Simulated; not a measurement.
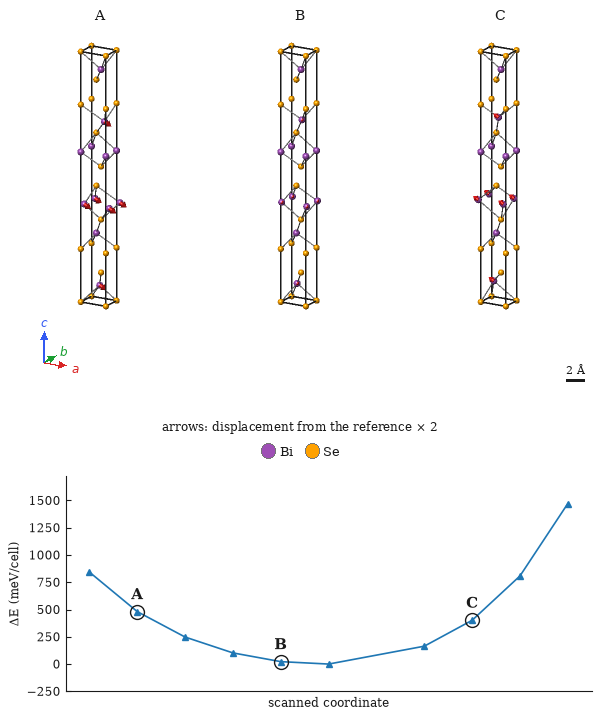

Frames of a one-coordinate scan of a crystal of Bi₂Se₃ (R-3m). The picture is a ball-and-stick view of the conventional cell (3 times the calculation's cell), seen slightly off an axis. Red arrows: displacements from the reference. Lengths and directions refer to the drawn axes.

The calculation used an electronic-structure code, DFT LDA, scalar-relativistic, plane waves, PAW. Settings: plane-wave cutoff 420 eV; k-point mesh 12 × 12 × 12; occupations gaussian; smearing width 0.03 eV; no spin polarisation. Energies (free energies at the smearing named) are counted from the cell as listed in its source, which wasn't relaxed.

> Which coordinate changes from frame to frame?

A Bi atom (one in each cell of 5 atoms) is moved towards the nearest copy of atom 5 (Se) at 2.851 Å, all else fixed. In the frames the displacement is −0.48 Å (A), −0.12 Å (B), 0.36 Å (C). The lowest computed point lies at the displacement 0.00 Å (0 meV/cell). A fit over the points gives a curvature at zero of about 4.6 eV/Å². The well is lopsided: at ±0.60 Å the energy is 1.7 times higher on the positive side. At the highest point the shortest interatomic distance is 2.25 Å, against 2.85 Å in the reference. The distortion takes the space group from R-3m to Cm.

Timing: 10 of the runs behind this (LDA single point; inputs of 5 atoms) needed 22 to 96 s of wall time each (median 65 s), on 2 threads of Intel Xeon 6975P-C (Granite Rapids). Launch command: `dft run input.yaml --threads 2 --pin off --max-ram 5120MiB --backend cpu --events-out ev --progress --plain --runs-dir out`. The hosts were shared, so the times are rough. The program was a development build.
